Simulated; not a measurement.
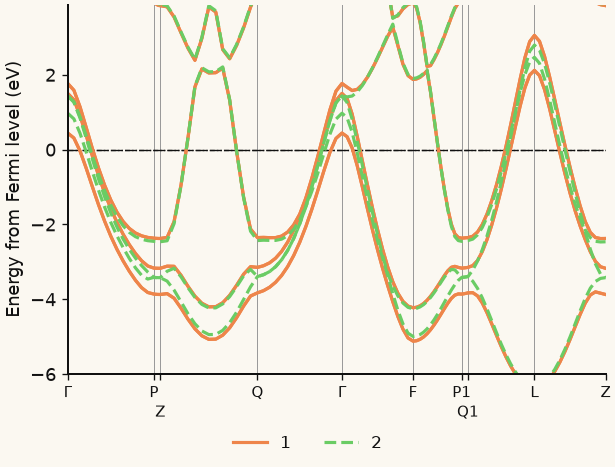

Band structures of Te, space group R-3m (No. 166), 1 atom in the primitive cell (a = 4.612 Å, c = 5.073 Å (hexagonal axes)), by two methods on the same cell. Each is counted from its own Fermi level.

**Which curve is which? The methods: PBEsol, PBEsol+SOC.**

1 is PBEsol+SOC; 2 is PBEsol. PBEsol+SOC gives a metal and PBEsol gives a metal. Spin-orbit coupling splits levels that are degenerate without it.

Settings. PBEsol+SOC: built-in PAW, spin-orbit coupling, no magnetisation, 9×9×9 k mesh, 420 eV cutoff, Fermi-Dirac smearing of 0.05 eV. PBEsol: built-in PAW, no spin polarisation, no spin-orbit coupling, 9×9×9 k mesh, 420 eV cutoff, Fermi-Dirac smearing of 0.05 eV.

In reduced coordinates of the cell that was run, P is (0.468, −0.532, 0.468), Z is (0.5, −0.5, 0.5), Q is (0.436, 0.436, 0.436), F is (0.5, −0.5, 0), P1 is (0.532, −0.468, −0.468), Q1 is (0.564, −0.436, −0.436) and L is (0.5, 0, 0). The PAW data sets were made with another functional. This isn't the form of Te at room conditions, which is trigonal, of chains.

Wall time of the runs: PBEsol band structure, 3 s on one thread of Intel Xeon at 2.3 GHz; PBEsol band structure with spin-orbit coupling, 13 s on 2 threads of Arm Neoverse V1. Each time covers all that its run computed. The hosts were shared, and the program was a development build.
